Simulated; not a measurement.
**Run report: CdCu2SnSe4, single-point calculation (part 1 of 2)**

The run: single-point calculation of CdCu2SnSe4 (I-42m, 8 atoms in the cell). Method and program: DFT, PBE, plane waves, PAW, no spin polarisation.

The structure derives from an entry of the Crystallography Open Database. Figures and captions count atoms from 1; the log counts them from 0 in places.

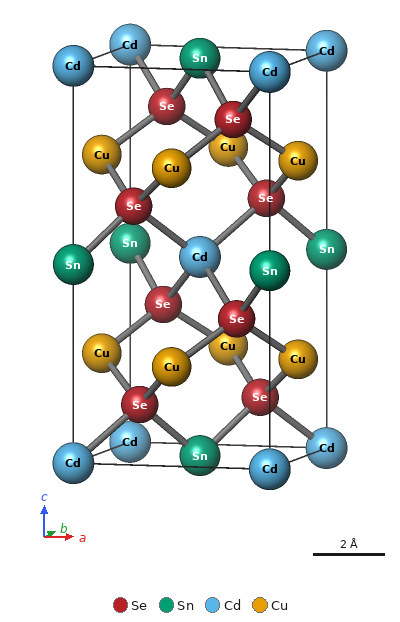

The input geometry (ball-and-stick view of the cell 2 times as large as that of the calculation, set on its symmetry axes, seen slightly off an axis). Near neighbours in the crystal (not all of them lie inside the picture): Se has 1 Cd at 2.66 Å, 2 Cu at 2.42 Å and 1 Sn at 2.50 Å; Sn has 4 Se at 2.50 Å; Cd has 4 Se at 2.66 Å; Cu has 4 Se at 2.42 Å.

Input:
```yaml
crystal:
  lattice:
    - [0.0, 5.811238, 0.0]
    - [5.811238, 0.0, 0.0]
    - [2.905619, 2.905619, -5.679995]
  atoms:
    - { symbol: Se, position: [0.39975, 0.39975, 0.7247] }
    - { symbol: Se, position: [0.60025, 0.12445, 0.2753] }
    - { symbol: Se, position: [0.87555, 0.87555, 0.7247] }
    - { symbol: Se, position: [0.12445, 0.60025, 0.2753] }
    - { symbol: Sn, position: [0.5, 0.5, 0.0] }
    - { symbol: Cd, position: [0.0, 0.0, 0.0] }
    - { symbol: Cu, position: [0.75, 0.25, 0.5] }
    - { symbol: Cu, position: [0.25, 0.75, 0.5] }
  symmetry: { tolerance: 0.0003 }
kpoints:
  mp_grid: { grid: [4, 4, 4], shift: [0, 0, 0] }
magnetization:
  spin_polarized: false
scf:
  occupations: { method: gaussian, width: 0.0639 }
hamiltonian:
  pseudopotentials: { kind: paw }
  xc: pbe
basis:
  ecutwfc: 420
output:
  forces: true
  stress: true
  eigenvalues: true
  write_density: true
  write_potential: true
  elf: true
  volumetric_format: npy
```

Hardware: 1 thread of Arm Neoverse V1, 24 GiB of memory available, shared host.

Run as:
```bash
dft run input.yaml --threads 1 --pin off --max-ram 2560MiB --backend cpu --events-out ev --progress --plain --runs-dir out
```

What the program printed:
```
Engine: dft, aarch64-unknown-linux-gnu
Pseudopotentials: kind: paw
Pseudopotential: Se, paw, valence charge 16, recommended cutoff 420 eV (normal), Se.paw
Pseudopotential: Sn, paw, valence charge 14, recommended cutoff 420 eV (normal), Sn.paw
Pseudopotential: Cd, paw, valence charge 20, recommended cutoff 420 eV (normal), Cd.paw
Pseudopotential: Cu, paw, valence charge 19, recommended cutoff 420 eV (normal), Cu.paw
Functional definition: PBE
  parameter kappa = 0.804
  parameter beta = 0.06672455060314922
  exchange = pbe_x(kappa = kappa, mu = beta*pi^2/3)
  correlation = pbe_c(beta = beta)
Crystal: 8 atoms, lattice volume = 191.816 Å³
Basis set: ecut = 420 eV, 3771 PW (Γ), exchange–correlation on 80×80×96 points (8 copies of the dense FFT grid, shifted against one another)
Bands: 82, of which v1, the nominal top of the filled ones, is band 68 counted from 1 (67 counted from 0)
Symmetry: 8 space group operations
Space group: I-42m (ITA 121), of the structure as read, at distance tolerance 1.7e-3 Å
k-points: 13 of 64 (time reversal used)
Non-local potential: Se, projectors of the file, l = 0: 2, l = 1: 2, l = 2: 3, l = 3: 1
Non-local potential: Sn, projectors of the file, l = 0: 2, l = 1: 2, l = 2: 2, l = 3: 2
Non-local potential: Cd, projectors of the file, l = 0: 3, l = 1: 2, l = 2: 2, l = 3: 1
Non-local potential: Cu, projectors of the file, l = 0: 3, l = 1: 2, l = 2: 3, l = 3: 1
PAW form: soft (Blöchl's): semilocal exchange-correlation on the pseudo side does not see the compensation charge
PAW one-centre angular grid: Se, 590 points (default); XC on 64 Gauss nodes
PAW one-centre angular grid: Sn, 590 points (default); XC on 64 Gauss nodes
PAW one-centre angular grid: Cd, 590 points (default); XC on 64 Gauss nodes
PAW one-centre angular grid: Cu, 590 points (default); XC on 64 Gauss nodes
Initial density: superposition of atomic densities (neutral atoms: chi_scale 0, normalization atom), corrected by the library's trained network
Initial wavefunctions: pseudopotential atomic-orbital guess
Functional: x = pbe(κ = 0.804, μ = 0.2195149727645171), c = pbe(β = 0.06672455060314922)
SCF iter   1: F=—  HF=-49408.034736 eV  |F-HF|=—  |Δ(HF+E_count)|=         —  Δρ=1.59e-3  dr2=4.51e-3  ethr=1.77e-3  ⟨swp⟩=6.0  Hψ=3920  notcnv=0  defer=13
preconditioner: auto → Resta (q_TF=auto, 2.576 Å⁻¹)  ε∞=4.4  [insulator: Δε(μ)=0.619 eV  Ē_g=12.260 eV  σ=0.064 eV  W_gap=0.65  n_scr=60 (ndim 8)  ℏωp=22.7 eV  f_vac=0.145  D(μ)=0.75/eV (n_scr^D=0)  ε∞_Penn≈4.4]
SCF iter   2: F=—  HF=-49408.035606 eV  |F-HF|=—  |Δ(HF+E_count)|=   8.70e-4  Δρ=1.80e-3  dr2=3.29e-3  ethr=3.32e-6  ⟨swp⟩=2.9  Hψ=2156  notcnv=0  defer=37
SCF iter   3: F=—  HF=-49408.034866 eV  |F-HF|=—  |Δ(HF+E_count)|=   7.40e-4  Δρ=3.99e-4  dr2=3.30e-4  ethr=2.42e-6  ⟨swp⟩=2.0  Hψ=1845  notcnv=0  defer=37
SCF iter   4: F=—  HF=-49408.034918 eV  |F-HF|=—  |Δ(HF+E_count)|=   5.19e-5  Δρ=1.09e-4  dr2=1.25e-5  ethr=2.43e-7  ⟨swp⟩=2.0  Hψ=1240  notcnv=0  defer=37
SCF iter   5: F=—  HF=-49408.035005 eV  |F-HF|=—  |Δ(HF+E_count)|=   8.68e-5  Δρ=7.16e-5  dr2=5.97e-6  ethr=9.21e-9  ⟨swp⟩=2.0  Hψ=1689  notcnv=0  defer=37
SCF iter   6: F=—  HF=-49408.035008 eV  |F-HF|=—  |Δ(HF+E_count)|=   3.39e-6  Δρ=1.75e-5  dr2=5.66e-7  ethr=4.39e-9  ⟨swp⟩=2.0  Hψ=1668  notcnv=0  defer=37
SCF iter   7: F=—  HF=-49408.035008 eV  |F-HF|=—  |Δ(HF+E_count)|=   3.51e-7  Δρ=8.50e-6  dr2=1.43e-7  ethr=7.35e-11  ⟨swp⟩=14.2  Hψ=8768  notcnv=0
SCF iter   8: F=-49408.035009 eV  HF=-49408.035009 eV  |F-HF|=3.07e-9  |Δ(HF+E_count)|=   1.24e-7  Δρ=3.40e-6  dr2=2.50e-8  ethr=7.35e-11  ⟨swp⟩=8.8  Hψ=6899  notcnv=0
SCF 1 converged in 8 iterations: F = -49408.035009 eV  dr2 = 2.50e-8
  greatest PAW one-centre occupation: 1.000 electrons in one spin orbital (limit 2), on the Cd atom at site 5 (counted from 0), in its partial waves of l = 0
```

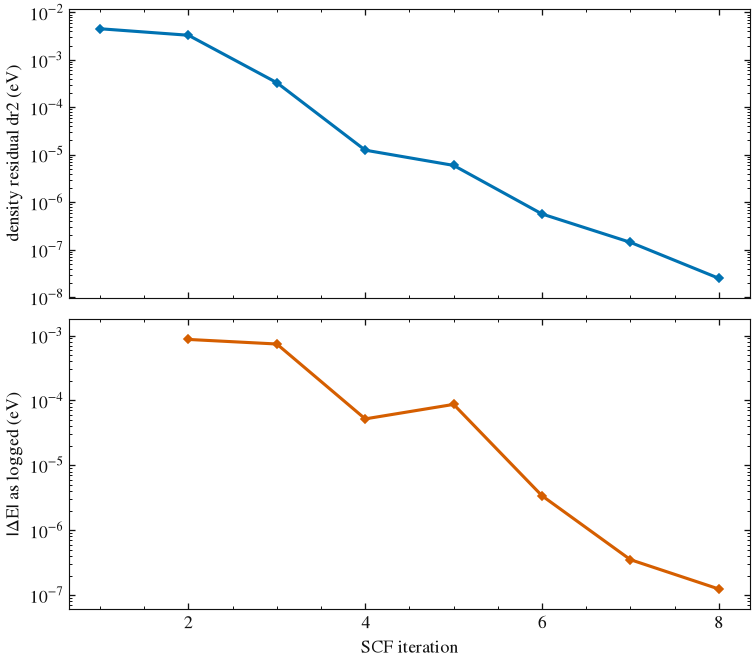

Convergence of the self-consistent field: density residual dr2 and size of the energy change against the SCF iteration. The residual falls at every step.

```
SCF converged after 8 iterations
Free energy (F): -49408.035009 eV
Harris-Foulkes:  -49408.035009 eV  (|F-HF|=3.07e-9)
Internal energy: -49408.033471 eV  (E = F + TS)
E sigma→0 (E₀):  -49408.034240 eV
Entropy (-TS):   -0.001537 eV (-0.192 meV/atom)
Fermi energy:    9.077232 eV
--- Per-component energies (eV) ---
  E_band       = -3090.574965
  E_kinetic    = 1770.129091
  E_local      = -25867.523523  (includes V_loc(G=0)·N_el)
  E_nonlocal   = -1582.084146
  E_hartree    = 12242.926597
  E_xc         = -1153.316781
  E_vxc        = -939.292454  (∫ρ·V_xc dr)
  E_paw        = -19210.011956  (= ΣΔE_a)
  E_vpaw       = -957.651475  (= ΣTr[D̂ρ^β])
  E_aug_tail   = -0.001795  (compensation charges beyond the density's cutoff)
  E_ewald      = -15608.150957
  E_smearing   = -0.001537  (= −TS)
  E_closure    = 0.000000  (closes the sum)
  Σ components = -49408.035009   (vs F -49408.035009, Δ=0.00e0)
--- Forces (eV/Å), atoms counted from 1 ---
  atom   1  Se    -0.49652231    -0.49652231     0.57198116
  atom   2  Se    -0.49652231     0.49652231    -0.57198116
  atom   3  Se     0.49652231     0.49652231     0.57198116
  atom   4  Se     0.49652231    -0.49652231    -0.57198116
  atom   5  Sn    -0.00000000     0.00000000     0.00000000
  atom   6  Cd    -0.00000000     0.00000000     0.00000000
  atom   7  Cu    -0.00000000     0.00000000     0.00000000
  atom   8  Cu    -0.00000000     0.00000000     0.00000000
  max |Σ_I F_I| component: 1.68e-16 eV/Å
--- Stress (GPa, compression-positive) ---
        4.036367       0.000000      -0.000000
        0.000000       4.036367      -0.000000
       -0.000000      -0.000000       4.522135
  P = ⅓ Tr σ = 4.1983 GPa (41.983 kbar)
--- Band table (eV; the first three rows and the last of 13) ---
  k-point 0: bands = ["-102.6030", "-102.6030", "-93.5514", "-60.0240", "-60.0240", "-60.0239", "-60.0239", "-59.9615", "-59.9615", "-54.6368", "-54.6116", "-54.6116", "-38.8997", "-38.8996", "-38.8996", "-38.8996", "-38.8728", "-38.8728", "-38.8726", "-38.8726", "-38.8514", "-38.8514", "-38.8514", "-38.8514", "-38.7687", "-38.7686", "-38.7686", "-38.7686", "-38.7682", "-38.7681", "-38.7679", "-38.7679", "-13.1973", "-13.1973", "-13.1792", "-13.1122", "-13.1087", "-5.3217", "-4.0872", "-4.0779", "-4.0779", "0.3647", "0.4569", "0.4652", "0.4652", "0.5018", "1.2267", "3.9924", "4.0612", "4.1813", "4.7714", "4.7714", "5.3115", "5.6340", "5.6340", "5.8376", "6.4253", "6.4253", "7.1125", "7.1644", "7.1793", "7.1793", "7.2081", "7.4778", "7.5099", "8.8981", "9.0536", "9.0598", "9.0598", "10.9531", "12.0865", "12.1634", "12.6549", "12.6549", "13.8412", "13.8412", "13.8667", "15.3065", "15.5739", "15.5739", "15.8401", "15.9977"]
  k-point 1: bands = ["-102.6030", "-102.6030", "-93.5514", "-60.0240", "-60.0240", "-60.0239", "-60.0239", "-59.9615", "-59.9615", "-54.6367", "-54.6116", "-54.6116", "-38.8998", "-38.8996", "-38.8996", "-38.8995", "-38.8729", "-38.8728", "-38.8726", "-38.8726", "-38.8515", "-38.8514", "-38.8514", "-38.8514", "-38.7687", "-38.7686", "-38.7686", "-38.7685", "-38.7682", "-38.7681", "-38.7679", "-38.7679", "-13.1972", "-13.1972", "-13.1793", "-13.1122", "-13.1088", "-5.1783", "-4.3015", "-4.0824", "-4.0824", "0.3601", "0.4513", "0.4537", "0.4537", "0.4964", "1.3097", "3.7872", "4.0575", "4.6342", "4.8985", "4.8985", "5.4888", "5.6356", "5.6356", "5.6416", "6.5499", "6.5499", "7.1125", "7.1999", "7.2183", "7.2183", "7.2210", "7.2983", "7.6431", "8.0120", "8.7185", "8.7185", "10.3202", "11.1221", "11.4965", "11.7350", "11.7350", "12.3734", "13.5709", "13.6746", "14.1954", "14.1954", "16.5739", "16.8580", "17.3144", "17.3144"]
  k-point 2: bands = ["-102.6030", "-102.6030", "-93.5514", "-60.0240", "-60.0240", "-60.0239", "-60.0239", "-59.9615", "-59.9615", "-54.6368", "-54.6116", "-54.6116", "-38.8999", "-38.8996", "-38.8996", "-38.8995", "-38.8729", "-38.8727", "-38.8726", "-38.8726", "-38.8515", "-38.8514", "-38.8514", "-38.8513", "-38.7687", "-38.7686", "-38.7686", "-38.7685", "-38.7682", "-38.7681", "-38.7679", "-38.7679", "-13.1971", "-13.1971", "-13.1793", "-13.1121", "-13.1088", "-4.8821", "-4.6652", "-4.0868", "-4.0868", "0.3945", "0.4112", "0.4425", "0.4425", "0.4910", "1.3618", "3.9604", "4.0210", "4.6251", "5.0357", "5.0357", "5.6337", "5.6407", "5.6407", "5.7294", "6.6860", "6.6860", "6.8555", "7.1124", "7.1946", "7.2725", "7.2725", "7.4339", "7.7022", "7.8038", "8.3984", "8.3984", "10.6475", "11.0047", "11.0047", "11.3477", "11.4931", "12.8631", "12.8663", "13.0488", "14.9764", "14.9764", "15.6172", "16.7767", "16.9164", "16.9164"]
```

Cost: the run behind this (8 atoms in its input) took 32 s of wall time on one thread of Arm Neoverse V1. The machine was shared with other jobs. The program was a development build.
